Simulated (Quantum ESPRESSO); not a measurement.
## Energy of FeO along an even scaling of the cell

System: FeO (Fm-3m, 2 atoms in the cell).
Method: Kohn-Sham DFT of a periodic cell, PBEsol, GBRV 1.5 PBEsol, spin-polarised (Quantum ESPRESSO 7.5).

The 7 runs differ only in the geometry, by an even scaling of the cell at fixed fractional positions. The structure derives from an entry of the Crystallography Open Database.

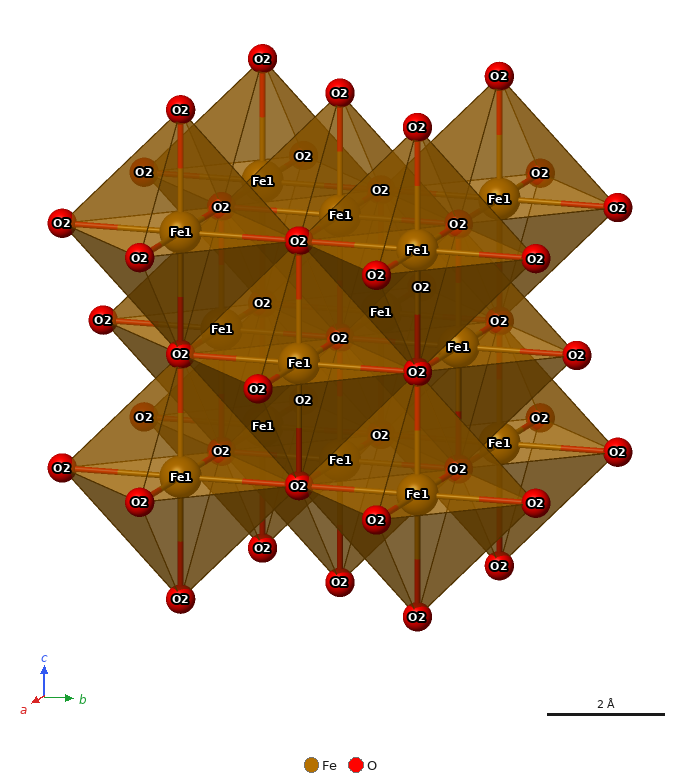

Figure 1. The structure of run 4 (polyhedral view of the cell 4 times as large as that of the calculation, set on its symmetry axes, seen slightly off an axis; polyhedra are completed across the faces of the cell; atoms are numbered from 1 in the order of the input).

**Input of run 4**
```
&CONTROL
  calculation = 'scf'
  prefix = 'pwscf'
  outdir = './tmp'
  pseudo_dir = './pseudo'
  tprnfor = .true.
  tstress = .true.
  disk_io = 'low'
/
&SYSTEM
  ibrav = 0
  nat = 2
  ntyp = 2
  ecutwfc = 56
  ecutrho = 448
  nbnd = 21
  occupations = 'smearing'
  smearing = 'fd'
  degauss = 0.00367493
  nspin = 2
  starting_magnetization(1) = 0.1875
  starting_magnetization(2) = 0
/
&ELECTRONS
  conv_thr = 4d-10
  electron_maxstep = 120
  mixing_beta = 0.3
/
ATOMIC_SPECIES
Fe    55.8450 fe_pbesol_v1.5.uspp.F.UPF
O     15.9990 o_pbesol_v1.2.uspp.F.UPF
CELL_PARAMETERS angstrom
   0.0000000000    2.1554000000    2.1554000000
   2.1554000000    0.0000000000    2.1554000000
   2.1554000000    2.1554000000    0.0000000000
ATOMIC_POSITIONS crystal
Fe     0.0000000000    0.0000000000    0.0000000000
O      0.5000000000    0.5000000000    0.5000000000
K_POINTS automatic
11 11 11 0 0 0
```

**File pp_density.in of run 4**
```
&INPUTPP
  prefix = 'pwscf'
  outdir = './tmp'
  filplot = 'density.dat'
  plot_num = 0
/
&PLOT
  nfile = 1
  filepp(1) = 'density.dat'
  iflag = 3
  output_format = 6
  fileout = 'density.cube'
/
```

**File pp_potential.in of run 4**
```
&INPUTPP
  prefix = 'pwscf'
  outdir = './tmp'
  filplot = 'potential.dat'
  plot_num = 11
/
&PLOT
  nfile = 1
  filepp(1) = 'potential.dat'
  iflag = 3
  output_format = 6
  fileout = 'potential.cube'
/
```

**File pp_spin.in of run 4**
```
&INPUTPP
  prefix = 'pwscf'
  outdir = './tmp'
  filplot = 'spin.dat'
  plot_num = 6
/
&PLOT
  nfile = 1
  filepp(1) = 'spin.dat'
  iflag = 3
  output_format = 6
  fileout = 'spin.cube'
/
```

Command:
```bash
OMP_NUM_THREADS=1 mpirun -n 2 pw.x -nk 2 -in pw.in > pw.out
OMP_NUM_THREADS=1 mpirun -n 1 pp.x -in pp_density.in > pp_density.out
OMP_NUM_THREADS=1 mpirun -n 1 pp.x -in pp_potential.in > pp_potential.out
OMP_NUM_THREADS=1 mpirun -n 1 pp.x -in pp_spin.in > pp_spin.out
```

Run 5 has the same physical settings and fractional positions; its lattice vectors (Å) are:
```
   0.000000    2.169675    2.169675
   2.169675    0.000000    2.169675
   2.169675    2.169675    0.000000
```

**Results, with one run withheld**

```tsv
run	volume per atom (Å³)	free energy per atom, from the lowest run given (meV)	pressure (GPa)
1	9.413	1.95	3.75
2	9.613	0.00	−0.79
3	9.813	3.40	−4.84
4	10.013	11.59	−8.44
5	10.214	?	?
6	10.414	40.32	−14.56
7	10.614	60.00	−17.05
```

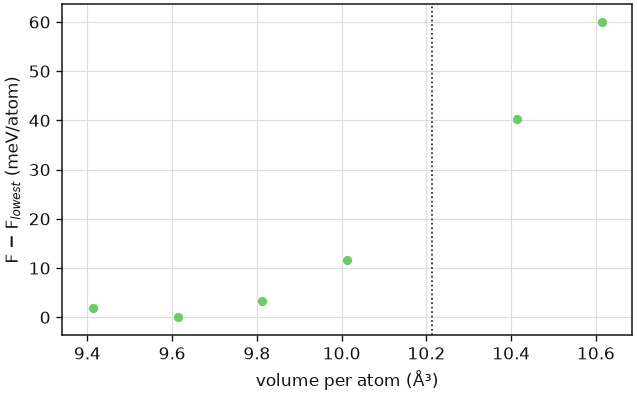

Figure 2. Free energy per atom of the runs given; the dotted line marks run 5.

Fit the runs given and predict run 5.

A cubic polynomial in V^(−2/3) (the Birch–Murnaghan form), fitted to the 6 runs given, misses them by at most 0.02 meV per atom. With x = V^(−2/3) − 0.21595 Å⁻², it reads F = 9.1988 − 3232.3 x + 2.8069e+05 x² + 2.6139e+05 x³ (meV per atom). At run 5 it gives 24.08 meV per atom, and the run itself gives 24.07. The slope of the fit gives a pressure −dF/dV of −11.56 GPa there, and the run prints −11.65 GPa. The two needn't agree exactly: the fit is approximate, and the printed stress carries an error of its own. The fit has its minimum at 9.582 Å³ per atom, where V d²F/dV² gives 208 GPa: the bulk modulus at this level, since symmetry fixes the shape and the positions.

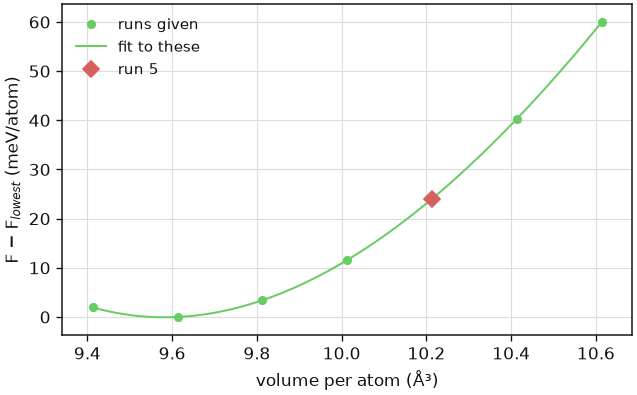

Figure 3. The fit and the withheld run.

**Some lines of the output (run 5)**
```
[...]
     total energy              =    -282.39798319 Ry
     total energy              =    -282.40521495 Ry
     total energy              =    -282.40652606 Ry
     total energy              =    -282.40683249 Ry
     total energy              =    -282.40684770 Ry
     total energy              =    -282.40685441 Ry
     total energy              =    -282.40685477 Ry
     total energy              =    -282.40685486 Ry
     total energy              =    -282.40685488 Ry
     the Fermi energy is    14.0122 ev
!    total energy              =    -282.40685490 Ry
     The total energy is F=E-TS. E is the sum of the following terms:
     Computing stress (Cartesian axis) and pressure
          total   stress  (Ry/bohr**3)                   (kbar)     P=     -116.55
```

Cost: 7 timed runs behind this (PBEsol single point; inputs of 2 atoms) needed 13 to 24 s of wall time each (median 14 s), on 2 MPI ranks of Arm Neoverse V2 or Intel Xeon 6975P-C (Granite Rapids). The hosts were shared with other jobs, which can slow a run.
